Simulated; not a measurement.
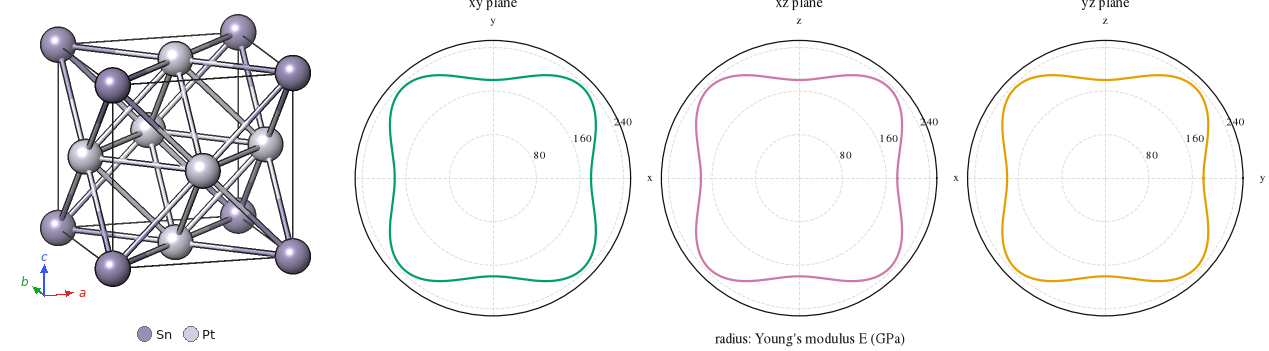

Plotted: Young's modulus as a function of direction in the xy, xz and yz planes for SnPt₃, space group Pm-3m (No. 221). The cell is drawn beside the plot.

The given structure:
```yaml
crystal:
  lattice:
    - [3.94056, 0.00000, 0.00000]
    - [0.00000, 3.94056, 0.00000]
    - [0.00000, 0.00000, 3.94056]
  atoms:
    - { symbol: Sn, position: [0.00000, 0.00000, 0.00000] }
    - { symbol: Pt, position: [0.00000, 0.50000, 0.50000] }
    - { symbol: Pt, position: [0.50000, 0.00000, 0.50000] }
    - { symbol: Pt, position: [0.50000, 0.50000, 0.00000] }
```

Calculation: elastic stress-strain coefficients at zero temperature from small strains of the given cell, Voigt order xx yy zz yz xz xy, Cartesian axes of the cell vectors; plane waves with PAW datasets, Γ-centred k mesh. Level: LDA, no spin polarisation.

wave cutoff 420 eV; k mesh 10×10×10; occupations Fermi–Dirac; smearing width 0.15 eV; ions relaxed; strain amplitude 0.005.

This calculation gives: bulk modulus 286.3 GPa, shear modulus 82.2 GPa, least Young's modulus over all directions 180.4 GPa and largest 260.3 GPa.

Now the cell is compressed by 5.1 % in volume, to 14.52 Å³/atom. The second calculation uses k mesh 12×12×12. How do these quantities change?

The bulk modulus rises from 286.3 to 369.9 GPa (+29 %), the shear modulus rises from 82.2 to 104.1 GPa (+27 %), the least Young's modulus over all directions rises from 180.4 to 215.0 GPa (+19 %) and the largest rises from 260.3 to 344.0 GPa (+32 %). The shift of the bulk modulus amounts to a pressure derivative K′ = −d ln K/d ln V of 4.92.

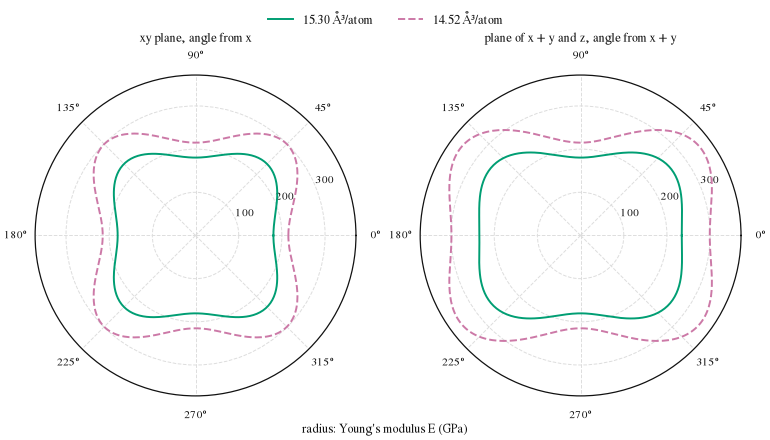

The two results together.

For both, limits of the calculation: metal sensitive to the k mesh.

Timing: of two timed runs behind this (LDA elastic-constant; inputs of 4 atoms), the shorter needed 1.8 min of wall time and the longer 2.7 min, on one thread of Arm Neoverse V1. Launch command: `dft run input.yaml --threads 1 --pin off --max-ram 3072MiB --backend cpu --events-out ev --progress --plain --runs-dir out`. The hosts were shared with other jobs. The program was a development build.
